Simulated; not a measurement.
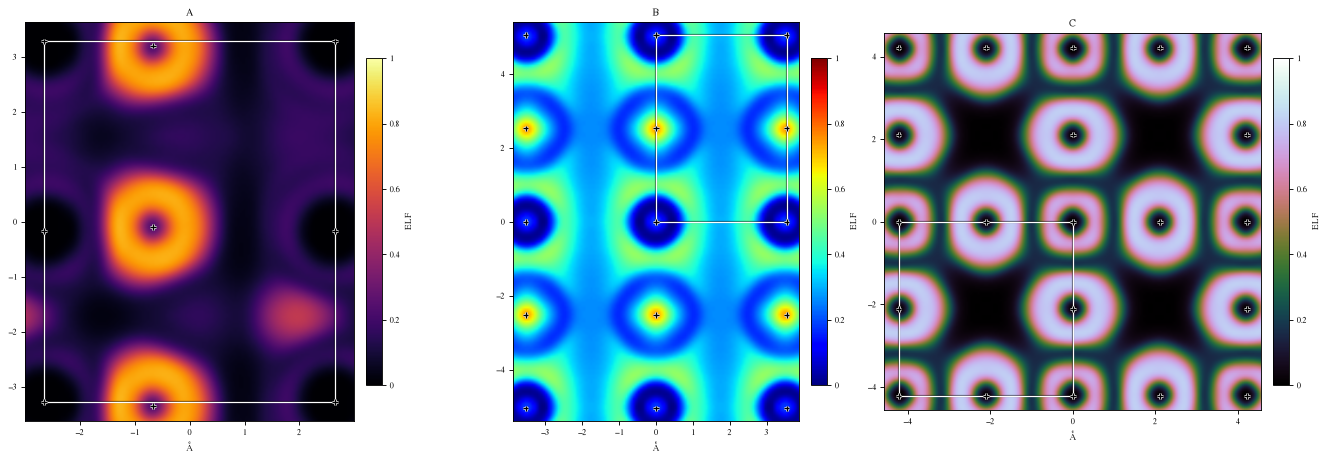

The ELF of 3 systems, each on a plane through atoms (crosses mark nuclei in the plane).

Level of theory: DFT PBE, scalar-relativistic, plane waves, PAW.

System 1: AlNi3, the (011) plane of the conventional cell. Space group P4/mmm; a structure from a database of computed crystals, not necessarily the ambient phase; changed on purpose from its base cell (biaxial strain in the a-b plane, c and atoms relaxed: -1.0 %); spin-polarised.

```cif
data_structure
_symmetry_space_group_name_H-M 'P 1'
_symmetry_Int_Tables_number 1
_cell_length_a 3.5310
_cell_length_b 3.5310
_cell_length_c 3.6095
_cell_angle_alpha 90.000
_cell_angle_beta 90.000
_cell_angle_gamma 90.000
_cell_volume 45.00
loop_
_atom_site_label
_atom_site_type_symbol
_atom_site_fract_x
_atom_site_fract_y
_atom_site_fract_z
_atom_site_occupancy
Al1 Al 0.00000 0.00000 0.00000 1
Ni1 Ni 0.00000 0.50000 0.50000 1
Ni2 Ni 0.50000 0.00000 0.50000 1
Ni3 Ni 0.50000 0.50000 0.00000 1
```

System 2: Zn8O7 (cell charge +1, with a compensating background) (cell with a defect), the (010) plane of the calculation cell. The program warned that a starting moment wasn't kept; spin-polarised.

System 3: W3N4, the (010) plane of the conventional cell. Space group Pm-3m.

### Match each panel to its system.

Panel A is system 2, Zn8O7: the plane holds Zn and O. Zn–O (1.98 Å): the ELF peaks at about 0.85 in the valence shell of O, 0.6 Å from its nucleus, and is about 0.25 at the midpoint: no localised pair shows between them. Panel B is system 1, AlNi3: the plane holds Al and Ni. Al–Ni (2.52 Å): the ELF is about 0.35 at the midpoint. Panel C is system 3, W3N4: the plane holds W and N. W–N (2.11 Å): the ELF peaks at about 0.80 in the valence shell of N, 0.6 Å from its nucleus, and is about 0.20 at the midpoint.

Wall-clock times: PBE relaxation (15 atoms), 28 s on 4 threads; PBE cell relaxation (2 runs, 4 to 7 atoms), 14 s to 4.7 min each on 1 to 2 threads. They ran on Intel Xeon Platinum 8259CL (Skylake/Cascade Lake) or virtual AMD Turin (Zen 5). Launch command of the longest: `dft run input.yaml --threads 1 --pin off --max-ram 2560MiB --backend cpu --events-out ev --progress --plain --runs-dir out`. Each time covers all that its run computed. The hosts were shared, and the program was a development build.
